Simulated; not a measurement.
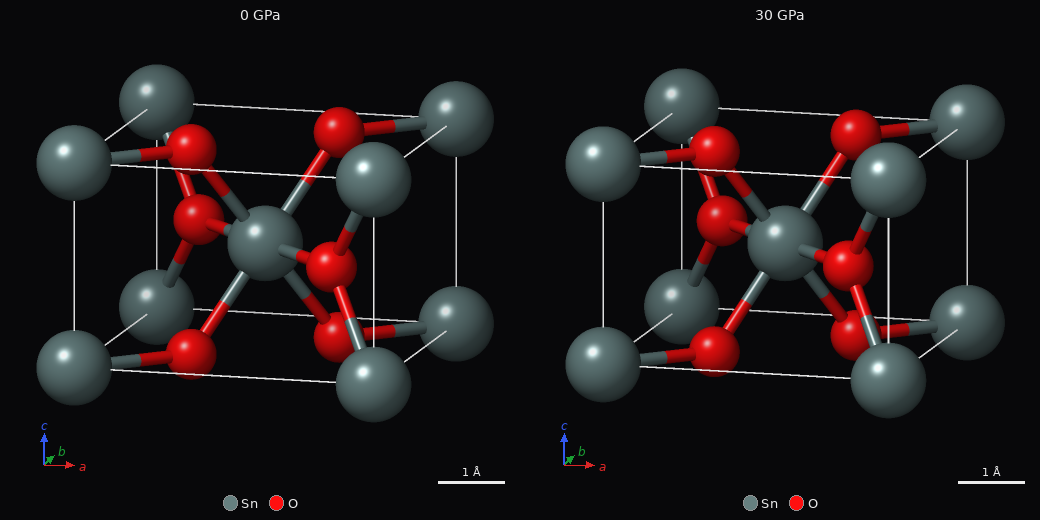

SnO2, rutile, space group P4₂/mnm (No. 136), relaxed (cell and atoms) under a series of hydrostatic pressures; the conventional cell is drawn at the lowest and the highest, to one scale (sticks follow a distance rule). The start was a structure as deposited in the Crystallography Open Database.

Alike in all runs: unnamed code; functional PBEsol; potentials built-in PAW; cutoff 420 eV; k mesh 6 × 6 × 8 on the run's cell of 6 atoms; occupations fermi-dirac, width 0.05 eV; no spin polarisation; no spin-orbit coupling.

```tsv
pressure (GPa)	volume (Å³/atom)	a (Å)	c (Å)	gap (eV)
0.0	12.176	4.769	3.212	0.92
2.0	12.050	4.749	3.206	1.02
5.0	11.876	4.721	3.197	1.18
10.0	11.615	4.677	3.185	1.42
20.0	?	?	?	?
30.0	10.815	4.544	3.143	2.27
```

> Fit a third-order Birch-Murnaghan equation to the rows given and use it to fill in the volume that is left out.

The fit gives V0 = 12.18 Å³/atom, B0 = 188 GPa and B0′ = 5.0, which puts the volume at 20.0 GPa at 11.18 Å³/atom. The run gave volume 11.177 Å³/atom; a 4.605 Å; c 3.162 Å; gap 1.87 eV.

> Which axis yields most up to 30 GPa?

The a axis: a −4.7 %, c −2.2 %, against −11.2 % in volume.

> How does the gap move over the whole range?

It widens from 0.92 to 2.27 eV.

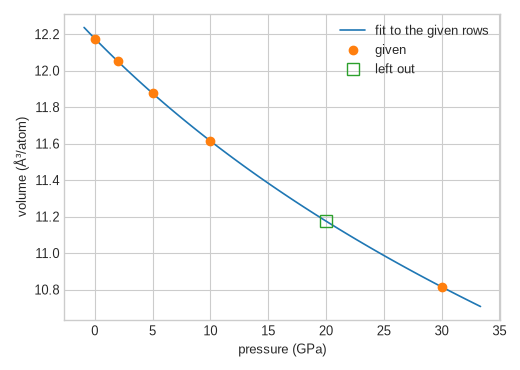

Volume against pressure, with the fit. The structure was kept in its own symmetry, so a change to another phase within this range wouldn't be seen. Gaps are the least found on the k-mesh, which can miss the band edges.

Caveat: the plane-wave basis is chosen anew once the cell has moved, so the energies of steps on either side of that aren't comparable; the pressure holds a Pulay correction of +0.9 GPa for the finite cutoff; semilocal functionals give gaps below the measured ones.

Cost: 6 timed runs behind this (PBEsol cell relaxation; inputs of 6 atoms) took 20 to 37 s of wall time each (median 32 s), on one thread of Intel Xeon at 2.3 GHz. Launch command: `dft run input.yaml --threads 1 --pin off --max-ram 3584MiB --backend cpu --events-out ev --progress --plain --runs-dir out`. The hosts were shared with other jobs. The program was a development build.
